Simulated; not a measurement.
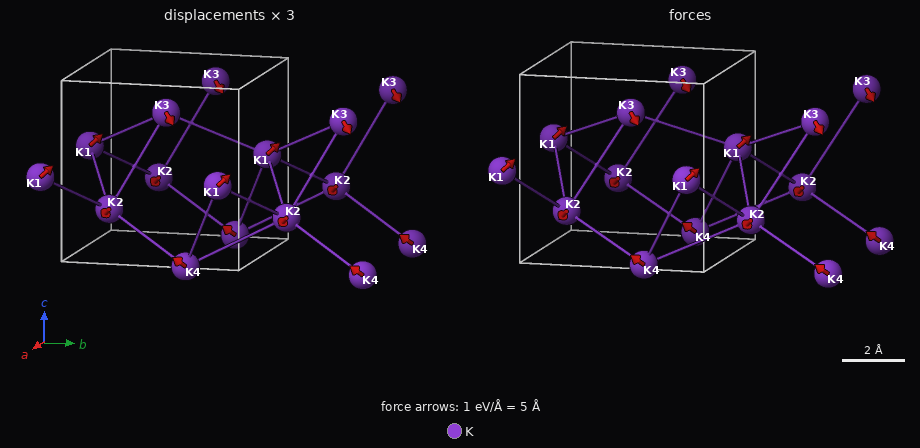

Left: a symmetric starting cell of K (made from another compound by putting K in place of Li), with red arrows for the displacements applied to it (without the part that the change of the cell carries along). Right: the displaced structure with the computed forces. Besides, all lengths are scaled by +3.9 % (volume +12.3 %). A ball-and-stick model of the cell of the calculation, repeated 2 × 2 × 1 with one cell outlined, seen slightly off an axis.

Method: DFT PBE, scalar-relativistic, plane waves, PAW. Settings: plane-wave cutoff 420 eV; k-point mesh 8 × 8 × 8; occupations gaussian; smearing width 0.1 eV; no spin polarisation.

Where do the forces point?

Atoms are displaced by 0.21 Å relative to the cell: K4 0.21 Å along [1 −1 1]. No relaxation follows. The starting cell wasn't computed here and needn't be at equilibrium, so the pressure needn't be due to the change alone. Among the bonded contacts that change: K–K 3.687 → 3.848 Å. The space group stays P2_13 (No. 198). The pressure is 1.5 GPa (not all of it need come from the change, since the unchanged cell can be under pressure at this level too). The largest forces, 0.13 eV/Å, act on K1, K2, K3 and K4; on K1 it points along [−1 1 1]. The forces point along the displacements, not back (cosine 1.00).

Time and hardware: the PBE single point behind this (4 atoms in its input) took 16 s of wall time on one thread (processor not recorded). The program was a development build.
